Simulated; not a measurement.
**Density-of-states calculation of ThCu2P2 (part 2 of 2)**

The same run, continued: ThCu2P2 (5 atoms in the cell); DFT PBEsol+U by linear response, scalar-relativistic, plane waves, PAW, no spin polarisation; cutoff 420 eV, 8×8×4 k-mesh, Gaussian smearing of 0.05 eV. The structure derives from an entry of the Crystallography Open Database. It belongs to a series of runs on one base structure; here: U by linear-response.

Geometry of the input (Å; fractional positions):
```
4.0212  0.0000  0.0000
-2.0106  3.4825  0.0000
0.0000  0.0000  6.4909
Th 0.0000  0.0000  0.0000
Cu 0.3333  0.6667  0.6386
Cu 0.6667  0.3333  0.3614
P  0.3333  0.6667  0.2679
P  0.6667  0.3333  0.7321
```

The program's output, continued:
```
SCF iter   1: F=—  HF=-27732.841722 eV  |F-HF|=—  |Δ(HF+E_count)|=         —  Δρ=6.78e-1  dr2=5.06e2  ethr=3.10e-3  ⟨swp⟩=6.7  Hψ=5235  notcnv=0
preconditioner: auto → Kerker (q_TF=auto, 2.546 Å⁻¹)  [metal: Δε(μ)=0.011 eV  Ē_g=6.714 eV  σ=0.050 eV  W_gap=0.12  n_scr=22 (ndim 8)  ℏωp=25.2 eV  f_vac=0.000  D(μ)=14.75/eV (n_scr^D=250)]
SCF iter   2: F=—  HF=-27789.915091 eV  |F-HF|=—  |Δ(HF+E_count)|=    5.71e1  Δρ=5.37e-1  dr2=1.44e2  ethr=3.10e-3  ⟨swp⟩=7.2  Hψ=5810  notcnv=0  defer=6
preconditioner: auto → Resta (q_TF=auto, 2.546 Å⁻¹)  ε∞=3.7  [insulator: Δε(μ)=0.638 eV  Ē_g=15.466 eV  σ=0.050 eV  W_gap=1.00  n_scr=22 (ndim 8)  ℏωp=25.2 eV  f_vac=0.000  D(μ)=0.00/eV (n_scr^D=0)  ε∞_Penn≈3.7]
SCF iter   3: F=—  HF=-27725.851551 eV  |F-HF|=—  |Δ(HF+E_count)|=    6.41e1  Δρ=2.44e-1  dr2=4.38e1  ethr=3.10e-3  ⟨swp⟩=4.1  Hψ=4624  notcnv=0  defer=45
SCF iter   4: F=—  HF=-27719.017465 eV  |F-HF|=—  |Δ(HF+E_count)|=    6.83e0  Δρ=1.08e-1  dr2=1.26e1  ethr=3.10e-3  ⟨swp⟩=4.1  Hψ=3365  notcnv=0  defer=49
SCF iter   5: F=—  HF=-27717.506333 eV  |F-HF|=—  |Δ(HF+E_count)|=    1.51e0  Δρ=5.95e-2  dr2=2.65e0  ethr=3.10e-3  ⟨swp⟩=4.7  Hψ=2798  notcnv=0  defer=62
SCF iter   6: F=—  HF=-27717.058293 eV  |F-HF|=—  |Δ(HF+E_count)|=   4.48e-1  Δρ=4.81e-3  dr2=3.25e-2  ethr=3.10e-3  ⟨swp⟩=2.9  Hψ=2110  notcnv=0  defer=60
SCF iter   7: F=—  HF=-27717.058481 eV  |F-HF|=—  |Δ(HF+E_count)|=   1.88e-4  Δρ=2.76e-3  dr2=1.82e-2  ethr=5.41e-5  ⟨swp⟩=3.0  Hψ=2077  notcnv=0  defer=61
SCF iter   8: F=—  HF=-27717.054131 eV  |F-HF|=—  |Δ(HF+E_count)|=   4.35e-3  Δρ=1.21e-3  dr2=1.89e-3  ethr=3.03e-5  ⟨swp⟩=3.3  Hψ=2214  notcnv=0  defer=60
SCF iter   9: F=—  HF=-27717.053852 eV  |F-HF|=—  |Δ(HF+E_count)|=   2.79e-4  Δρ=4.50e-4  dr2=1.33e-4  ethr=3.15e-6  ⟨swp⟩=2.0  Hψ=1759  notcnv=0  defer=60
SCF iter  10: F=—  HF=-27717.053840 eV  |F-HF|=—  |Δ(HF+E_count)|=   1.21e-5  Δρ=1.41e-4  dr2=1.36e-5  ethr=2.22e-7  ⟨swp⟩=2.2  Hψ=1451  notcnv=0  defer=60
SCF iter  11: F=—  HF=-27717.053842 eV  |F-HF|=—  |Δ(HF+E_count)|=   1.72e-6  Δρ=6.59e-6  dr2=1.60e-7  ethr=2.26e-8  ⟨swp⟩=2.0  Hψ=1699  notcnv=0  defer=60
SCF iter  12: F=-27717.053842 eV  HF=-27717.053842 eV  |F-HF|=1.68e-8  |Δ(HF+E_count)|=   2.24e-9  Δρ=4.41e-6  dr2=3.08e-8  ethr=1.67e-10  ⟨swp⟩=19.1  Hψ=10889  notcnv=0
SCF 2 converged in 12 iterations: F = -27717.053842 eV  dr2 = 3.08e-8
SCF converged after 12 iterations
Free energy (F): -27717.053842 eV
Harris-Foulkes:  -27717.053842 eV  (|F-HF|=1.68e-8)
Internal energy: -27717.053538 eV  (E = F + TS)
E sigma→0 (E₀):  -27717.053690 eV
Entropy (-TS):   -0.000304 eV (-0.061 meV/atom)
Fermi energy:    12.959721 eV
--- Per-component energies (eV) ---
  E_band       = -840.477503
  E_kinetic    = 967.043341
  E_local      = -11742.240237  (includes V_loc(G=0)·N_el)
  E_nonlocal   = 1011.117618
  E_hartree    = 5210.327159
  E_xc         = -688.327102
  E_vxc        = -532.821150  (∫ρ·V_xc dr)
  E_hubbard    = 0.545942  (on-site DFT+U / exact-exchange correction)
  E_vhub       = 0.522012  (the Hubbard potential's part of the band-sum identity)
  E_paw        = -16235.838661  (= ΣΔE_a)
  E_vpaw       = -964.734586  (= ΣTr[D̂ρ^β])
  E_aug_tail   = 0.000475  (compensation charges beyond the density's cutoff)
  E_ewald      = -6240.323998
  E_core_change = 0.641925  (= ΣΔE_core)
  E_smearing   = -0.000304  (= −TS)
  E_closure    = -0.000000  (closes the sum)
  Σ components = -27717.053842   (vs F -27717.053842, Δ=0.00e0)
--- Forces (eV/Å), atoms counted from 1 ---
  atom   1  Th    -0.00000000     0.00000000     0.00000000
  atom   2  Cu    -0.00000000    -0.00000000    -0.00440211
  atom   3  Cu     0.00000000     0.00000000     0.00440211
  atom   4  P     -0.00000000    -0.00000000     0.29032975
  atom   5  P      0.00000000     0.00000000    -0.29032975
  max |Σ_I F_I| component: 5.55e-17 eV/Å
--- Stress (GPa, compression-positive) ---
       -3.563990       0.000000      -0.000000
        0.000000      -3.563990      -0.000000
       -0.000000       0.000000      -3.407969
  P = ⅓ Tr σ = -3.5120 GPa (-35.120 kbar)
--- Band table (eV; the first three rows and the last of 35) ---
  k-point 0: bands = ["-99.5395", "-99.5386", "-57.1086", "-57.1036", "-57.0482", "-57.0482", "-57.0441", "-57.0441", "-26.8418", "-5.1463", "-4.4459", "-4.4459", "0.9933", "3.1886", "7.2441", "8.6482", "8.6482", "8.7790", "8.7790", "9.2126", "9.5948", "9.5948", "9.9814", "10.2334", "10.2334", "11.6409", "11.6409", "12.5395", "13.1475", "13.1475", "13.8644", "14.4339", "14.4339", "14.7733", "15.3091", "15.8042"]
  k-point 1: bands = ["-99.5395", "-99.5387", "-57.1086", "-57.1036", "-57.0482", "-57.0482", "-57.0441", "-57.0441", "-26.8417", "-5.1569", "-4.4459", "-4.4459", "1.2531", "2.7710", "7.5350", "8.5509", "8.5509", "8.8822", "8.8822", "9.2334", "9.6655", "9.6655", "9.9717", "10.1664", "10.1664", "11.7059", "11.7059", "12.0127", "12.8488", "12.8488", "14.1397", "14.4795", "14.4795", "14.5101", "15.7810", "15.7810"]
  k-point 2: bands = ["-99.5395", "-99.5387", "-57.1086", "-57.1037", "-57.0481", "-57.0481", "-57.0442", "-57.0442", "-26.8417", "-5.1674", "-4.4458", "-4.4458", "1.8684", "2.0181", "7.8376", "8.4938", "8.4938", "8.9486", "8.9486", "9.1998", "9.7462", "9.7462", "10.0124", "10.0878", "10.0878", "11.5951", "11.8018", "11.8018", "12.5687", "12.5687", "14.2596", "14.3663", "14.4600", "14.4600", "15.8275", "15.8275"]
  k-point 34: bands = ["-99.5391", "-99.5388", "-57.1066", "-57.1059", "-57.0488", "-57.0465", "-57.0457", "-57.0437", "-26.7992", "-5.1961", "-4.9474", "-4.8329", "2.4647", "2.9070", "7.6364", "7.9775", "8.6312", "8.9596", "8.9810", "9.4336", "9.6143", "9.7275", "9.9256", "9.9367", "10.0130", "10.3474", "10.3901", "11.1166", "11.5605", "11.7651", "13.8672", "14.6035", "15.0076", "15.4736", "15.8659", "15.8761"]
Occupation matrices written to [file]
--- Löwdin populations: 5 sites ---
  site symbol       q [e]
     0     Th     11.9424
     1     Cu     18.3403
     2     Cu     18.3403
     3      P      5.5000
     4      P      5.5000
  spilling = 0.006284 (of n_electrons = 60.000000)
--- Occupation matrices: 1 shell (run DFT+U table (all-electron-ortho-atomic); ε = 9.76e-4) ---
  Th0 f_5F: site group D3d (-3m)
  Th0 f_5F -      Tr n = 0.2463  λ = 0.013 0.021 0.028 0.028 0.050 0.053 0.053  [z3 0.65 A2u(1.00) | x(x2-3y2) 1.00 A1u(1.00) | 2× xz2 0.50 Eu(1.00) | y(3x2-y2) 0.65 A2u(1.00) | 2× z(x2-y2) 0.50 Eu(1.00)]
  Tr n, λ and their labels are of the run-group-symmetrised matrices; stabiliser: 24 of 24 elements of G0×{1,Θ} (closed), max defect 3.2e-16 at τ = 2.1e-4
```

File populations.tsv:
```
# site	symbol	l	j	q
# orbitals = lowdin
# n_electrons = 60.000000
# spilling = 0.006284
# projection_atom_Th: [Xe 4f14 5d10] 5f0 6s2 6p6 6d2 7s2
# projection_atom_Cu: [Ne] 3s2 3p6 3d10 4s1
# projection_atom_P: [Ne] 3s2 3p3
0	Th	0_6S	-	1.941733
0	Th	0_7S	-	0.522786
0	Th	1_6P	-	5.965914
0	Th	2_6D	-	3.013086
0	Th	3_5F	-	0.498883
1	Cu	0_3S	-	1.994794
1	Cu	0_4S	-	0.641020
1	Cu	1_3P	-	5.998231
1	Cu	2_3D	-	9.706229
2	Cu	0_3S	-	1.994794
2	Cu	0_4S	-	0.641020
2	Cu	1_3P	-	5.998231
2	Cu	2_3D	-	9.706229
3	P	0_3S	-	1.493495
3	P	1_3P	-	4.006513
4	P	0_3S	-	1.493495
4	P	1_3P	-	4.006513
```

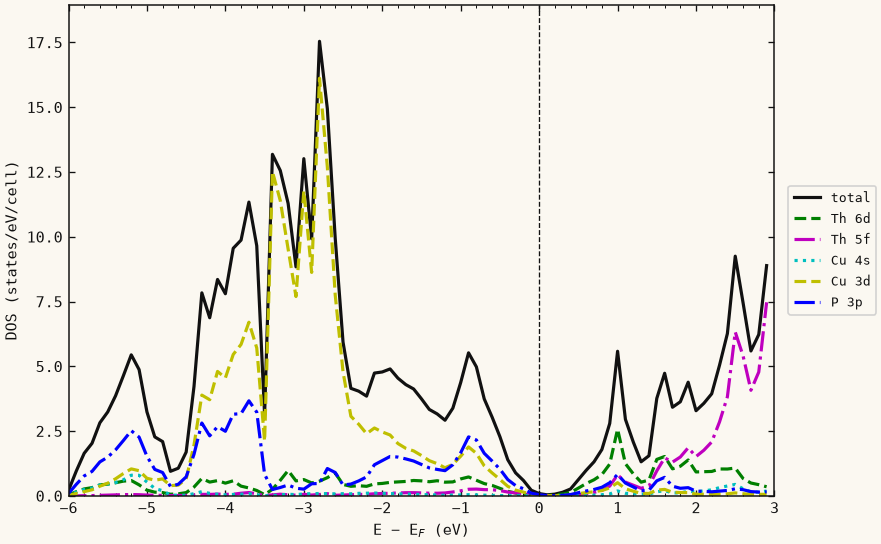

*Density of states (projected on Löwdin-orthogonalised atomic shells), with energies from the Fermi level.*

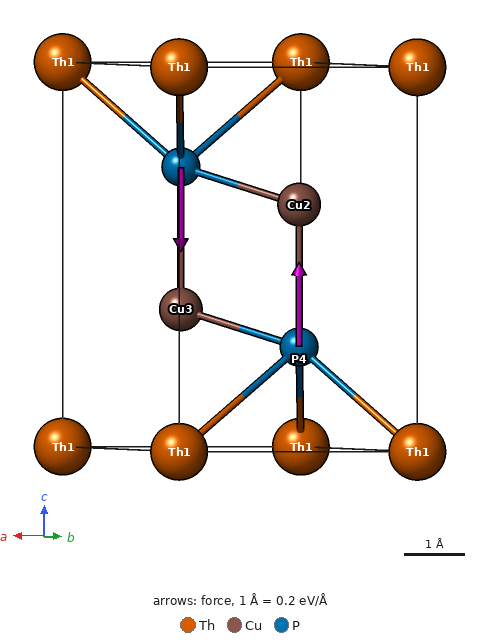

*Forces on the atoms as pink arrows (ball-and-stick view of the cell of the calculation, seen at an oblique angle; atoms are numbered from 1 in the order of the input); the smallest are left out.*

The largest act on P4, P5 (0.29 eV/Å). The geometry is not a stationary point of this energy.

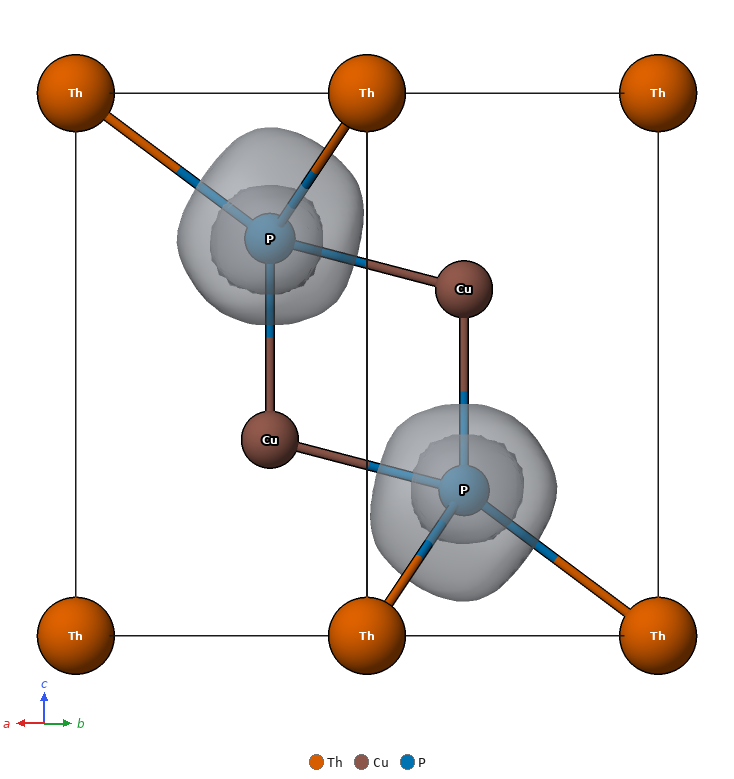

*Isosurface of the ELF at 0.7 (grey), seen along [110]. Only the valence region is drawn (cores and ρ < 0.01 e/Å³ removed). Sticks mark near contacts. The outline is the cell set on symmetry axes.*

Values along some short contacts: Cu–P (2.40 Å): the ELF is about 0.45 at the midpoint. Th–P (2.90 Å): the ELF peaks at about 0.80 in the valence shell of P, 0.9 Å from its nucleus, and drops to about 0.25 between the two atoms; a polar contact without a shared pair, in a metal. The fields are those of the smooth PAW valence density.

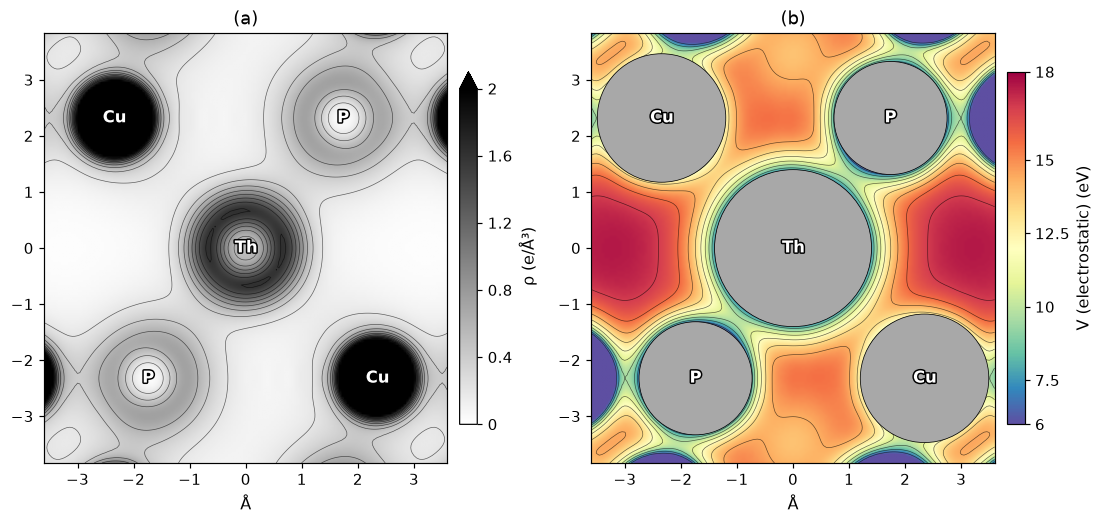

*(a) valence electron density; (b) electrostatic potential energy of an electron on the (110) plane of the conventional cell. Grey discs, where drawn, cover atomic cores.*

Atoms in the plane: Th, Cu and P. Th–P (2.90 Å): ρ is about 0.31 e/Å³ halfway. Away from the nuclei the density in this plane falls to 0.02 e/Å³ at its lowest. Outside the cores the potential energy rises away from the atoms and is highest about 2.5 Å from the nearest atoms; outside the discs it spans about 11 eV, and its zero is arbitrary.

Key numbers:

| quantity | value |
| --- | --- |
| outcome | converged |
| space group (tolerance 0.01 Å) | P-3m1 (164) |
| electrons treated | 60 |
| free energy | −27717.0538 eV |
| Fermi energy | 12.960 eV |
| gap on the k-point mesh | none (metallic) |
| pressure | −3.51 GPa |
| largest force (length of the vector) | 0.290 eV/Å |
| wall time | 33 s (CPU time 4.1 min) |
| peak memory | 0.99 GiB |

Warnings of the run: the SCF threshold is looser than advised for the printed stress. Spin–orbit coupling is left out, which matters for Th.

Hardware: 8 threads of Arm Neoverse V1. The host was shared, and the program was a development build.
